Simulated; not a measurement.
## Single-point calculation of Eu$_{4}$LuZn$_{7}$P$_{8}$ (part 1 of 3)

The run: single-point calculation of Eu$_{4}$LuZn$_{7}$P$_{8}$ (defect cell, 20 atoms in the cell). Method and program: DFT, PBEsol, plane waves, PAW, spin-polarised.

The structure derives from a Materials Project entry. Figures and captions count atoms from 1; the log counts them from 0 in places.

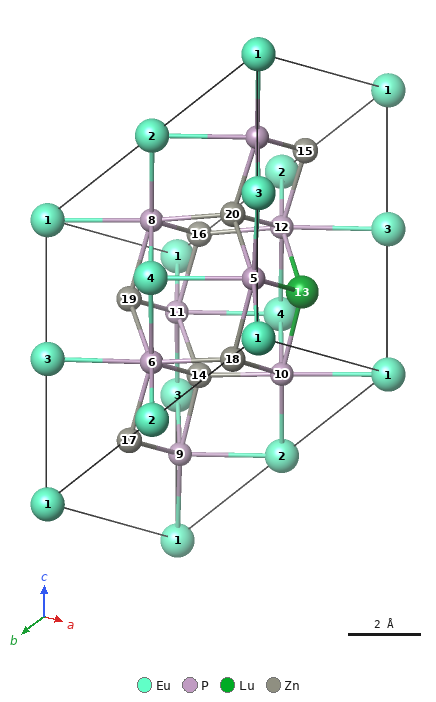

**Figure 1.** The input geometry (ball-and-stick view of the cell of the calculation, seen at an oblique angle; atoms are numbered from 1 in the order of the input). An atom can appear more than once, as a periodic image.

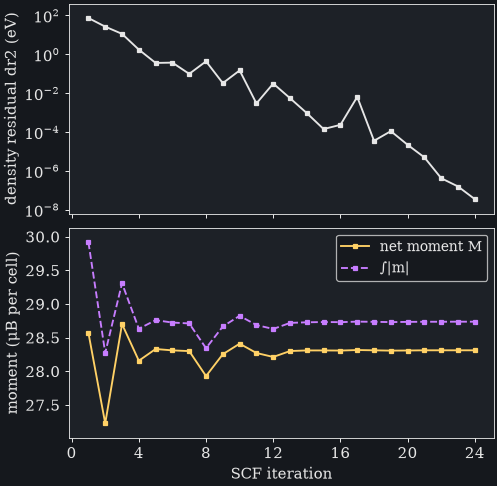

**Figure 2.** Convergence of the self-consistent field: density residual dr2 and magnetic moment against the SCF iteration. The residual falls unevenly and jumps up by a factor of two or more 5 times on the way down. The net moment goes from 28.6 to 28.3 μB per cell.

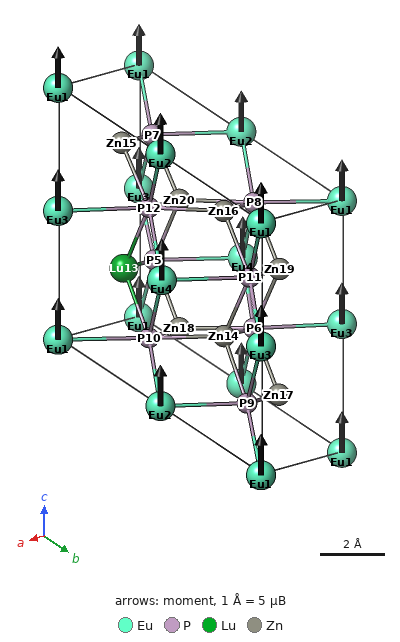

**Figure 3.** Magnetic moments of the sites as black arrows (ball-and-stick view of the cell of the calculation, seen slightly off an axis; atoms are numbered from 1 in the order of the input); small moments hardly show. The run is collinear, so the axis drawn is arbitrary. Site moments: Eu1, Eu3, Eu4 (6.66 μB); Eu2 (6.63 μB); Lu13 (0.06 μB). They are counted near the atoms and needn't add up to the moment of the cell.

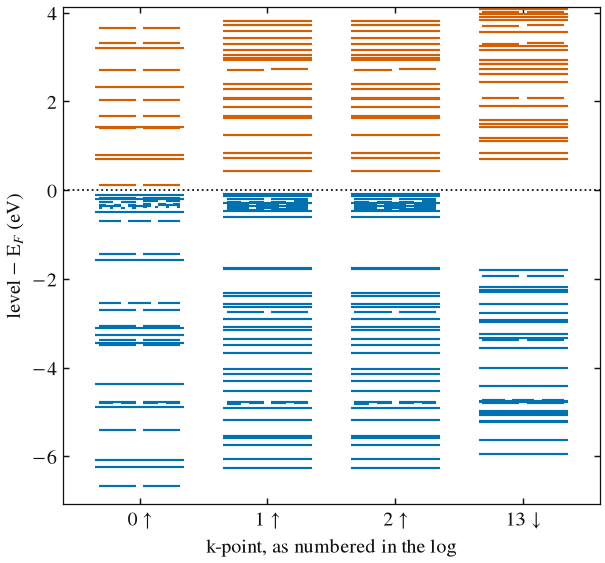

**Figure 4.** Kohn–Sham levels near the Fermi level (dotted) at the few k-points that the log prints; levels within 0.02 eV of each other stand side by side. The system is metallic on the full mesh.

These pictures come from the run below.

Input
```yaml
crystal:
  lattice:
    - [0.0, 0.0, -6.7233415973]
    - [8.0387215185, -5.7e-09, 0.0]
    - [-4.0193607642, -6.9617370461, 0.0]
  atoms:
    - { symbol: Eu, position: [0.0031189637, -0.0044618596, -0.0077389419], spin: 7.35 }
    - { symbol: Eu, position: [0.0016960703, 0.4993525131, -0.000111771], spin: 7.35 }
    - { symbol: Eu, position: [0.0031211139, -0.0044645256, 0.5036975951], spin: 7.35 }
    - { symbol: Eu, position: [0.0031230545, 0.5069764178, 0.5036959434], spin: 7.35 }
    - { symbol: P, position: [0.2418550394, 0.1660250315, 0.333220448] }
    - { symbol: P, position: [0.2688301352, 0.6662875319, 0.3337655127] }
    - { symbol: P, position: [0.2688273743, 0.1654594075, 0.8329422369] }
    - { symbol: P, position: [0.2688225007, 0.6662941242, 0.8329463641] }
    - { symbol: P, position: [0.7395099478, 0.821070602, 0.1607403118] }
    - { symbol: P, position: [0.7395085104, 0.3384917698, 0.1607381164] }
    - { symbol: P, position: [0.7335948805, 0.832674091, 0.6665498999] }
    - { symbol: P, position: [0.7395112585, 0.3385015722, 0.6781761163] }
    - { symbol: Lu, position: [0.6167619734, 0.1660196434, 0.3332276696] }
    - { symbol: Zn, position: [0.6374630347, 0.6671075703, 0.3353761191] }
    - { symbol: Zn, position: [0.637466327, 0.1638452956, 0.8321225681] }
    - { symbol: Zn, position: [0.6374323039, 0.6670958004, 0.8321458324] }
    - { symbol: Zn, position: [0.3577282166, 0.826078221, 0.1632520441] }
    - { symbol: Zn, position: [0.3577775728, 0.335989885, 0.1632347263] }
    - { symbol: Zn, position: [0.3658773252, 0.8326753122, 0.6665444336] }
    - { symbol: Zn, position: [0.3577364794, 0.3359888261, 0.6731733607] }
basis:
  ecutwfc: 420
  xc_grid: 2
kpoints:
  mp_grid: { grid: [3, 3, 3], shift: [0.0, 0.0, 0.0] }
hamiltonian:
  xc: pbesol
scf:
  occupations: { method: gaussian, width: 0.05 }
  lower_state_search: "off"
  algorithm: density_mixing
output:
  forces: true
  eigenvalues: true
magnetization:
  spin_polarized: true
```

Launched with:
```bash
dft run input.yaml --threads 8 --pin off --max-ram 14336MiB --backend cpu --events-out ev --progress --plain --runs-dir out
```

The program's output
```
Warning: at least one further symmetry operation maps every atom of the structure, as the run holds it, onto an atom to within 2.20e-5 (fractional), and is not used: no operation is sought that the atoms, as the run holds them, miss by more than 2.00e-5, twice crystal.symmetry.tolerance (1.0e-5). The run uses 1 unitary operations. The run imposes no operation that its atoms and lattice do not hold. Figures that only the operations left out would make equal are not made equal, and some can differ by far more than the structure misses those operations by: interpolated phonon frequencies and what the tetrahedron methods give by atom among them (crystal.symmetry.tolerance lists what is known). If the more symmetric structure is meant (of a frozen-density pass: in the run whose state it reads), write the positions to more decimals or symmetrise them. If the atoms are displaced on purpose, the operation is rightly left out
Engine: dft, aarch64-unknown-linux-gnu
Pseudopotentials: kind: paw
Pseudopotential: Eu, paw, valence charge 17, recommended cutoff 420 eV (normal), Eu.paw
Pseudopotential: P, paw, valence charge 5, recommended cutoff 420 eV (normal), P.paw
Pseudopotential: Lu, paw, valence charge 25, recommended cutoff 420 eV (normal), Lu.paw
Pseudopotential: Zn, paw, valence charge 12, recommended cutoff 420 eV (normal), Zn.paw
Functional definition: PBEsol
  exchange = pbesol_x
  correlation = pbesol_c
Crystal: 20 atoms, lattice volume = 376.261 Å³
Basis set: ecut = 420 eV, 7361 PW (Γ), exchange–correlation on 90×108×108 points (8 copies of the dense FFT grid, shifted against one another)
Bands: 148, of which v1, the nominal top of the filled ones, is band 109 counted from 1 (108 counted from 0)
Symmetry: 1 space group operations
Space group: P1 (ITA 1), of the structure as read, at distance tolerance 7.2e-5 Å
Magnetic group: BNS 1.1 (UNI 1), of the structure as read, at distance tolerance 7.2e-5 Å
k-points: 14 of 27 (time reversal used)
Non-local potential: Eu, projectors of the file, l = 0: 3, l = 1: 2, l = 2: 2, l = 3: 3
Non-local potential: P, projectors of the file, l = 0: 2, l = 1: 2, l = 2: 2
Non-local potential: Lu, projectors of the file, l = 0: 3, l = 1: 2, l = 2: 2, l = 3: 3
Non-local potential: Zn, projectors of the file, l = 0: 2, l = 1: 2, l = 2: 3, l = 3: 1
PAW form: soft (Blöchl's): semilocal exchange-correlation on the pseudo side does not see the compensation charge
PAW frozen core: Eu, regenerated for the run's functional, and the local potential with it (the file was generated under x = pbe(κ = 0.804, μ = 0.2195149727645171), c = pbe(β = 0.06672455060314922))
PAW frozen core: P, regenerated for the run's functional, and the local potential with it (the file was generated under x = pbe(κ = 0.804, μ = 0.2195149727645171), c = pbe(β = 0.06672455060314922))
PAW frozen core: Lu, regenerated for the run's functional, and the local potential with it (the file was generated under x = pbe(κ = 0.804, μ = 0.2195149727645171), c = pbe(β = 0.06672455060314922))
PAW frozen core: Zn, regenerated for the run's functional, and the local potential with it (the file was generated under x = pbe(κ = 0.804, μ = 0.2195149727645171), c = pbe(β = 0.06672455060314922))
PAW one-centre angular grid: Eu, 590 points (default); XC on 64 Gauss nodes
PAW one-centre angular grid: P, 110 points (default); XC on 64 Gauss nodes
PAW one-centre angular grid: Lu, 590 points (default); XC on 64 Gauss nodes
PAW one-centre angular grid: Zn, 590 points (default); XC on 64 Gauss nodes
Initial density: superposition of atomic densities (chi_scale 0.1, normalization cell, long waves kept (reshape's long-wave potential 0.08 eV rms))
Starting moments: Σ|m| = 29.4 μB on 4 of 20 sites
Initial wavefunctions: pseudopotential atomic-orbital guess
Functional: x = pbesol(κ = 0.804, μ = 0.12345679012345678), c = pbesol(β = 0.046)
```

Run time: the run behind this (20 atoms in its input) needed 71 s (wall time) on 8 threads of Arm Neoverse V2, with a peak memory of 2.8 GiB. The host was shared, so the time is rough. The program was a development build.
